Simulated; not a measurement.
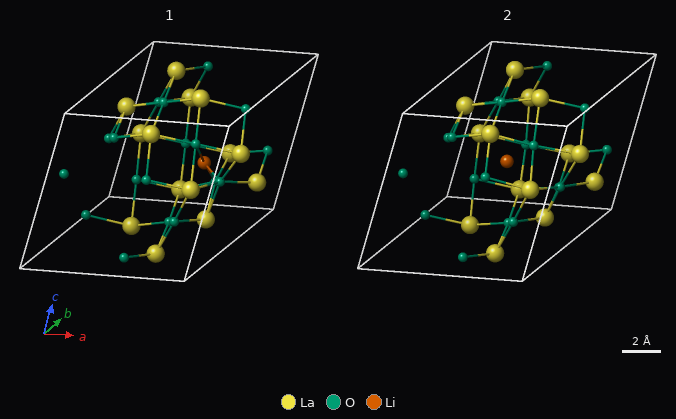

Two geometries of a defect cell of composition LiLa$_{12}$O$_{18}$, drawn at one scale. One is the start of a relaxation, the other its converged end. Style: ball-and-stick. Shown: the cell of the calculation (origin shifted), from a free direction.

Method: DFT PBE, scalar-relativistic, plane waves, PAW. Settings: plane-wave cutoff 420 eV; k-point mesh 2 × 2 × 2; occupations gaussian; smearing width 0.02 eV; mesh shifted by (0.5, 0.5, 0.5); collinear spin; atoms relaxed in a fixed cell; force threshold 0.03 eV/Å; at most 40 steps.

### Which one is relaxed?

Structure 1 is the relaxed one. The energy falls by 1.750 eV per cell of the calculation in 15 geometry steps. The largest force component goes from 0.87 to 0.0041 eV/Å. The Li atom moves most: 1.89 Å roughly along [3 1 0]. Largest moves by element: Li 1.89 Å, O 0.47 Å, La 0.11 Å. The cell doesn't change. Among the contacts that change: La–Li 4.829 → 3.030 Å, Li–O 3.583 → 1.890 Å, Li–O 3.437 → 1.890 Å, La–Li 3.623 → 3.030 Å. New near contacts form: Li–O (3.44 → 1.89 Å), Li–O (3.58 → 1.89 Å). Among the angles between lasting bonds that change: O–La–O 82.1° → 67.8°, O–La–O 140.2° → 126.5°, O–La–O 139.5° → 127.1°. The program noted that the starting moments weren't kept. The run took 8.8 min on 8 threads of Arm Neoverse V1, with other jobs on the host, peak memory 4.1 GiB.
